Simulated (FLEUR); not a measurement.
## TiTe: 7 runs along one coordinate

System: TiTe (P6₃/mmc, 4 atoms in the cell).
Method: Kohn-Sham DFT of a periodic cell, PBEsol, all-electron, no spin polarisation (FLEUR MaX-R8.1 (later development tree)).

The 7 runs differ only in the geometry, by an even scaling of the cell at fixed fractional positions. The structure derives from an entry of the Crystallography Open Database.

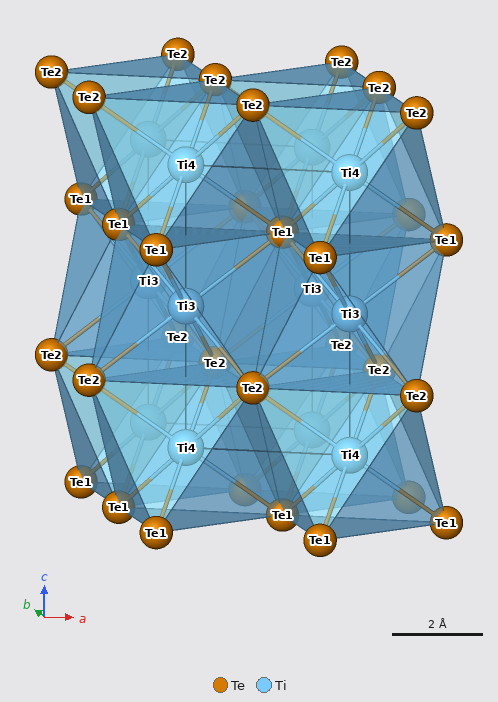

Figure 1. The structure of run 4 (polyhedral view of the cell of the calculation, seen slightly off an axis; polyhedra are completed across the faces of the cell; atoms are numbered from 1 in the order of the input). An atom can appear more than once, as a periodic image.

### Input of run 4
```
<?xml version="1.0" encoding="UTF-8" standalone="no"?>
<fleurInput fleurInputVersion="0.39">
   <comment>
      TiTe                                                                                                
   </comment>
   <calculationSetup>
      <cutoffs Kmax="4.34" Gmax="13.4" GmaxXC="13.4" numbands="0"/>
      <scfLoop itmax="60" minDistance="0.00001" maxIterBroyd="15" imix="Anderson" alpha="0.05" precondParam="0.0" spinf="2.0" sdNocoIR="T"/>
      <coreElectrons ctail="T" frcor="F" kcrel="0" coretail_lmax="0"/>
      <xcFunctional name="PBEs" relativisticCorrections="F"/>
      <magnetism jspins="1"/>
      <soc l_soc="F" theta="0.0" phi="0.0" spav="F"/>
      <expertModes spex="0" secvar="F"/>
      <geometryOptimization l_f="T" forcealpha="1.0" forcemix="BFGS" epsdisp="0.0005" epsforce="0.0002"/>
      <ldaU l_linMix="F" mixParam="0.05" spinf="1.0"/>
   </calculationSetup>
   <cell>
      <bzIntegration valenceElectrons="68.0" mode="hist" fermiSmearingEnergy="0.00183747">
         <kPointListSelection listName="default-1"/>
         <!-- k-points included here -->
         <xi:include xmlns:xi="http://www.w3.org/2001/XInclude" href="kpts.xml"> </xi:include>
      </bzIntegration>
      <!-- symmetry operations included here -->
      <xi:include xmlns:xi="http://www.w3.org/2001/XInclude" href="sym.xml"> </xi:include>
      <bulkLattice scale="1.0">
         <bravaisMatrix>
            <row-1>    7.2603277707132001     0.0000000000000000     0.0000000000000000</row-1>
            <row-2>   -3.6301638853566001     6.2876282891640356     0.0000000000000000</row-2>
            <row-3>    0.0000000000000000     0.0000000000000000    12.0999163758137982</row-3>
         </bravaisMatrix>
      </bulkLattice>
   </cell>
   <atomSpecies>
      <species name="Tellurium (Te)" element="Te" atomicNumber="52">
         <mtSphere radius="2.39" gridPoints="813" logIncrement="0.016"/>
         <atomicCutoffs lmax="10" lnonsphr="10"/>
         <electronConfig flipSpins="F">
            <coreConfig>(1s1/2) (2s1/2) (2p1/2) (2p3/2) (3s1/2) (3p1/2) (3p3/2) (4s1/2) (3d3/2) (3d5/2)</coreConfig>
            <valenceConfig>(4p1/2) (4p3/2) (5s1/2) (4d3/2) (4d5/2) (5p1/2) (5p3/2)</valenceConfig>
            <stateOccupation state="(5p1/2)" spinUp="0.666667" spinDown="0.666667"/>
            <stateOccupation state="(5p3/2)" spinUp="1.333333" spinDown="1.333333"/>
         </electronConfig>
         <energyParameters s="5" p="5" d="5" f="4"/>
         <lo type="SCLO" l="1" n="4" eDeriv="0"/>
         <lo type="SCLO" l="1" n="4" eDeriv="1"/>
         <lo type="SCLO" l="2" n="4" eDeriv="0"/>
         <lo type="SCLO" l="2" n="4" eDeriv="1"/>
         <lo type="SCLO" l="0" n="5" eDeriv="2"/>
         <lo type="SCLO" l="3" n="4" eDeriv="2"/>
      </species>
      <species name="Titanium (Ti)" element="Ti" atomicNumber="22">
         <mtSphere radius="2.26" gridPoints="771" logIncrement="0.016"/>
         <atomicCutoffs lmax="9" lnonsphr="9"/>
         <electronConfig flipSpins="F">
            <coreConfig>(1s1/2) (2s1/2) (2p1/2) (2p3/2)</coreConfig>
            <valenceConfig>(3s1/2) (3p1/2) (3p3/2) (4s1/2) (3d3/2) (3d5/2)</valenceConfig>
            <stateOccupation state="(3d3/2)" spinUp="0.400000" spinDown="0.400000"/>
            <stateOccupation state="(3d5/2)" spinUp="0.600000" spinDown="0.600000"/>
         </electronConfig>
         <energyParameters s="4" p="4" d="3" f="4"/>
         <lo type="SCLO" l="0" n="3" eDeriv="0"/>
         <lo type="SCLO" l="1" n="3" eDeriv="0"/>
         <lo type="SCLO" l="1" n="3" eDeriv="1"/>
         <lo type="SCLO" l="2" n="3" eDeriv="2"/>
         <lo type="SCLO" l="3" n="4" eDeriv="2"/>
      </species>
   </atomSpecies>
   <atomGroups>
      <atomGroup species="Tellurium (Te)">
         <relPos label="                   1">-1.000/3.000 1.000/3.000 -1.000/4.000</relPos>
         <relPos label="                   2">1.000/3.000 -1.000/3.000 1.000/4.000</relPos>
         <force calculate="T" relaxXYZ="TTT"/>
      </atomGroup>
      <atomGroup species="Titanium (Ti)">
         <relPos label="                   3">.0000000000 .0000000000 1.000/2.000</relPos>
         <relPos label="                   4">.0000000000 .0000000000 .0000000000</relPos>
         <force calculate="T" relaxXYZ="TTT"/>
      </atomGroup>
   </atomGroups>
   <output dos="F" band="F" slice="F">
      <checks vchk="F" cdinf="F"/>
      <bandDOS minEnergy="-.5*Htr" maxEnergy="0.5*Htr" sigma="0.015" storeEVData="T"/>
      <vacuumDOS vacdos="F" integ="F" star="F" nstars="0" locx1="0.0" locy1="0.0" locx2="0.0" locy2="0.0" nstm="0" tworkf="0.0"/>
      <unfoldingBand unfoldBand="F" supercellX="1" supercellY="1" supercellZ="1"/>
      <plotting iplot="0" polar="F">
         <plot TwoD="T" vec1="  1.0  0.0  0.0" vec2="  0.0  1.0  0.0" vec3="  0.0  0.0  1.0" zero="  0.0  0.0  0.0" file="plot"/>
      </plotting>
      <chargeDensitySlicing numkpt="0" minEigenval="0.0" maxEigenval="0.0" nnne="0" pallst="F"/>
      <specialOutput eonly="F"/>
      <moessbauerParams electricFieldGradient="T" isomerShift="T" coreHyperfine="T" valenceHyperfine="T"/>
      <magneticCircularDichroism mcd="F" energyLo="-10.0" energyUp="0.0"/>
   </output>
  <!-- We include the file relax.xml here to enable relaxations (see documentation) -->
  <xi:include xmlns:xi="http://www.w3.org/2001/XInclude" href="relax.xml"> <xi:fallback/> </xi:include>
</fleurInput>
```

Command:
```bash
inpgen -f crystal.txt -profile fastHighL; fleur_MPI
```

Lattice vectors (Å) and fractional positions of run 4:
```
   3.842000    0.000000    0.000000
  -1.921000    3.327270    0.000000
   0.000000    0.000000    6.403000
Te  0.666667  0.333333  0.750000
Te  0.333333  0.666667  0.250000
Ti  0.000000  0.000000  0.500000
Ti  0.000000  0.000000  0.000000
```

Run 5 has the same physical settings and fractional positions; its lattice vectors (Å) are:
```
   3.867444    0.000000    0.000000
  -1.933722    3.349305    0.000000
   0.000000    0.000000    6.445405
```

### Results, with one run withheld

```csv
run,volume per atom (Å³),"free energy per atom, from the lowest run given (meV)"
1,19.235,61.36
2,19.644,36.43
3,20.054,18.51
4,20.463,6.88
5,20.872,?
6,21.281,0.00
7,21.691,3.68
```

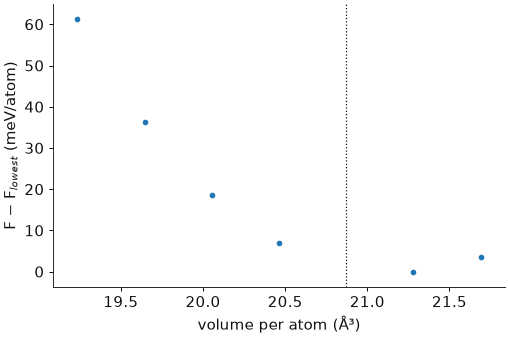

Figure 2. Free energy per atom of the runs given; the dotted line marks run 5.

Fit the runs given and predict run 5.

A cubic polynomial in V^(−2/3) (the Birch–Murnaghan form), fitted to the 6 runs given, misses them by at most 0.01 meV per atom. With x = V^(−2/3) − 0.13410 Å⁻², it reads F = 9.1591 + 5613.9 x + 8.4479e+05 x² + 1.5602e+06 x³ (meV per atom). At run 5 it gives 0.91 meV per atom, and the run itself gives 0.88. The fit has its minimum at 21.152 Å³ per atom, where V d²F/dV² gives 95.4 GPa. Cell shape and fractional positions are held, so this is the stiffness under even scaling; the relaxed bulk modulus wasn't computed.

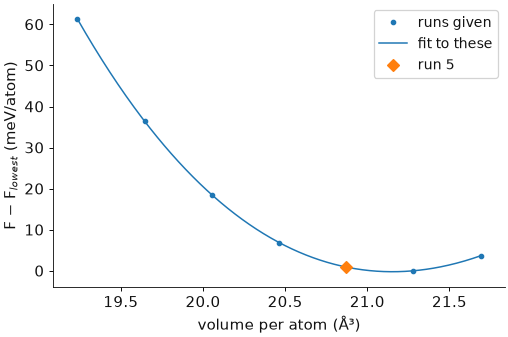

Figure 3. The fit and the withheld run.

### Output (run 5)
```
Welcome to FLEUR        (www.flapw.de)
      MaX-Release 8.1          (www.max-centre.eu)

 ========== k-point set info ==========
 Selected k-point list: default-1
 k-point list type: mesh
 8 x 8 x 4
 Number of k points: 30

 ------------Calculation Setup---------------------------
 Number of MPI-tasks      :            1
 Number of PE/node        :            1
 Number of OMP-threads    :            1
 Most efficient MPI parallelization for:
           1           2           3           5           6          10          15          30
 Additional eigenvalue parallelization possible
 Number of basis functions:          958
 Approximate size of matrices (H+S) per k-point:         0.014 GB
 --------------------------------------------------------

 Iteration:     1   Distance:       6.37525712 me/bohr^3

 Iteration:     2   Distance:       5.81710769 me/bohr^3

 Iteration:     3   Distance:       3.43630310 me/bohr^3

 Iteration:     4   Distance:       1.52360387 me/bohr^3

 Iteration:     5   Distance:       1.26656358 me/bohr^3

 Iteration:     6   Distance:       0.33757595 me/bohr^3

 Iteration:     7   Distance:       0.25443032 me/bohr^3

 Iteration:     8   Distance:       0.04593212 me/bohr^3

 Iteration:     9   Distance:       0.04181389 me/bohr^3

 Iteration:    10   Distance:       0.00979323 me/bohr^3

 Iteration:    11   Distance:       0.00210253 me/bohr^3

 Iteration:    12   Distance:       0.00169291 me/bohr^3

 Iteration:    13   Distance:       0.00019071 me/bohr^3

 Iteration:    14   Distance:       0.00011212 me/bohr^3

 Iteration:    15   Distance:       0.00004581 me/bohr^3

 Iteration:    16   Distance:       0.00003696 me/bohr^3

 Iteration:    17   Distance:       0.00001251 me/bohr^3

 Iteration:    18   Distance:       0.00000448 me/bohr^3

 ********************************************************************
 Run finished successfully
 Stop message:
   all done
 ********************************************************************
```

Wall times with 4 atoms in the input: PBEsol equation of state (6 runs), 3.3 to 4.2 min each; PBEsol single point, 5.2 min. They ran on one thread of Arm Neoverse V1. The times give a sense of scale, and aren't a controlled comparison. The hosts were shared, so the times are rough.
